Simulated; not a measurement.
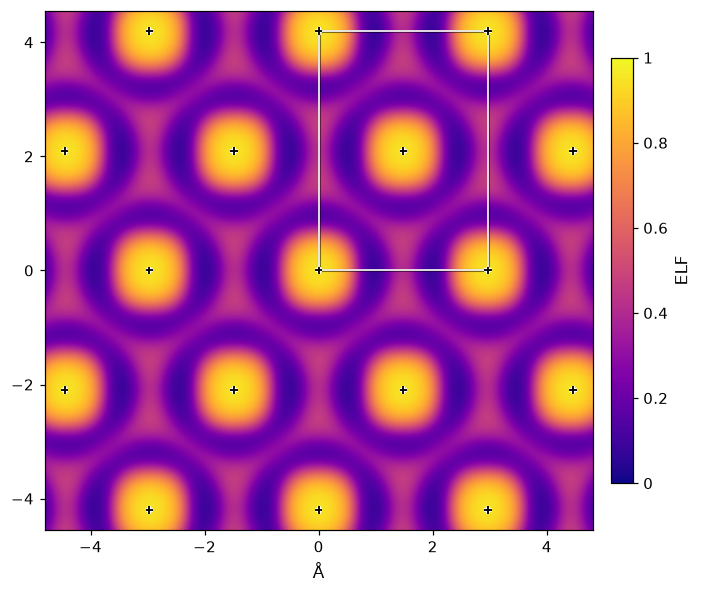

The electron localisation function on a plane through atoms (crosses mark nuclei in the plane).

Theory: Kohn-Sham DFT of a periodic cell, PBE, built-in PAW.

Candidates:
A. Cr, a = 2.97 Å, b = 2.97 Å, c = 2.97 Å, α = 90.00°, β = 90.00°, γ = 90.00°. Space group Im-3m; a cell that goes back to a database of computed crystals (as listed there, or changed since), not necessarily the ambient phase; computed pressure about −24 GPa in this cell; the program warned that no starting moments were given; spin-polarised, but the moments vanished.
B. Cu, a = 2.57 Å, b = 2.57 Å, c = 4.18 Å, α = 90.00°, β = 90.00°, γ = 120.00°. Space group P6₃/mmc; a cell that goes back to a database of computed crystals (as listed there, or changed since), not necessarily the ambient phase.

> Which system is this?

Candidate A: Cr on the (011̄) plane of the conventional cell, which holds Cr. Cr–Cr (2.57 Å): the ELF is about 0.30 at the midpoint (no localised pair shows between them).

Wall time of the runs: PBE single point, 0.65 s; PBE cell relaxation (2 atoms), 7.2 s. They ran on 2 threads of Arm Neoverse V1. This isn't a like-for-like benchmark. The hosts were shared, so the times are rough. The program was a development build.
